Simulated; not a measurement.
Structure data:

```
Pt
1.0
     2.56122    0.00000    0.00000
     0.00000    2.56122    0.00000
     0.00000    0.00000    3.91580
Pt
2
Direct
  0.00000 0.00000 0.00000
  0.50000 0.50000 0.50000
```

**Summarise the structure in words.**

The element is platinum. It belongs to space group I4/mmm (No. 139) and has a body-centred tetragonal lattice. The cell holds two atoms. Pt is coordinated by twelve Pt in a cuboctahedral arrangement at 2.56 to 2.67 Å. The bonds build a three-dimensional framework.

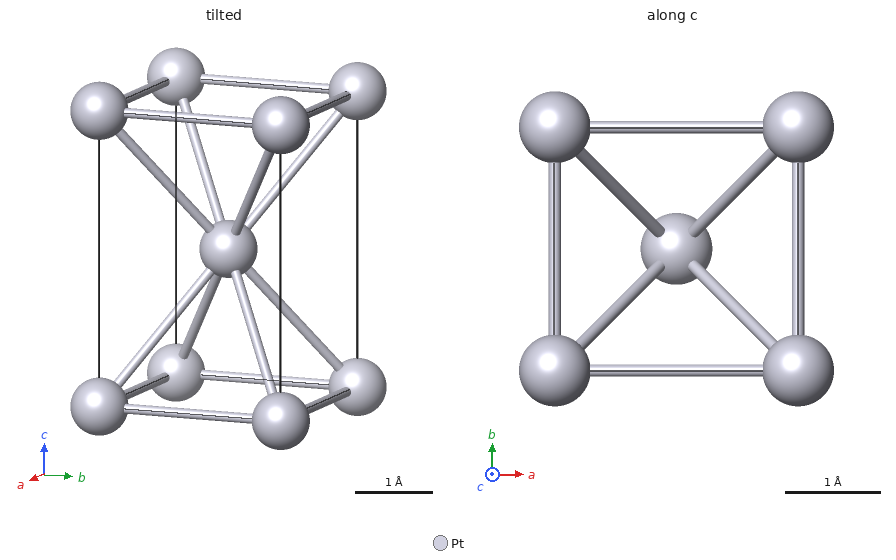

Ball-and-stick representation of a periodic structure, projected slightly off an axis and along the c axis. The lines enclose the conventional unit cell; boundary atoms appear with their images. Colours: platinum light grey.

Origin of the cell: a measured structure from the Crystallography Open Database. The cell was then strained or its atoms displaced on purpose. The program was used for an electronic-structure calculation on it.

At this level of theory the cell isn't at rest (compressed, at 84 GPa), so its distances can differ from those at equilibrium, the more so the softer the solid.

Timing: the PBE single point behind this took 5.7 s of wall time on one thread of Arm Neoverse V2, with a peak memory of 0.36 GiB. Launch command: `dft run input.yaml --threads 1 --pin off --max-ram 2560MiB --backend cpu --events-out ev --progress --plain --runs-dir out`. The host was shared with other jobs. The program was a development build.
